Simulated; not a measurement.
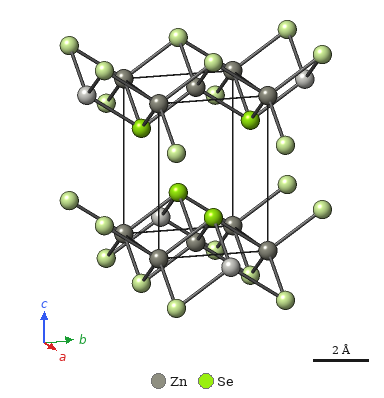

A ball-and-stick rendering, viewed slightly off an axis. Atoms at the boundary of the conventional unit cell (the box) are drawn once for each face, edge or corner they touch. Neighbours across the faces are drawn wherever a bond reaches them, in fainter colours.

Caption:

The formula is ZnSe. The atoms follow space group P4/nmm (No. 129); the Bravais lattice is primitive tetragonal. It has 4 atoms to the cell (2 Zn, 2 Se). Around each Zn lie four Se in a tetrahedral arrangement at about 2.5 Å. Se is coordinated by four Zn at about 2.5 Å. The contacts within bonding distance build ZnSe layers parallel to (001).

The model was built from a structure listed in the Materials Project. The cell was then strained or its atoms displaced on purpose. A calculation with the program used it as input.

Run time: the LDA single point behind this (4 atoms in its input) needed 19 s of wall time on one thread (processor not recorded). The program was a development build.
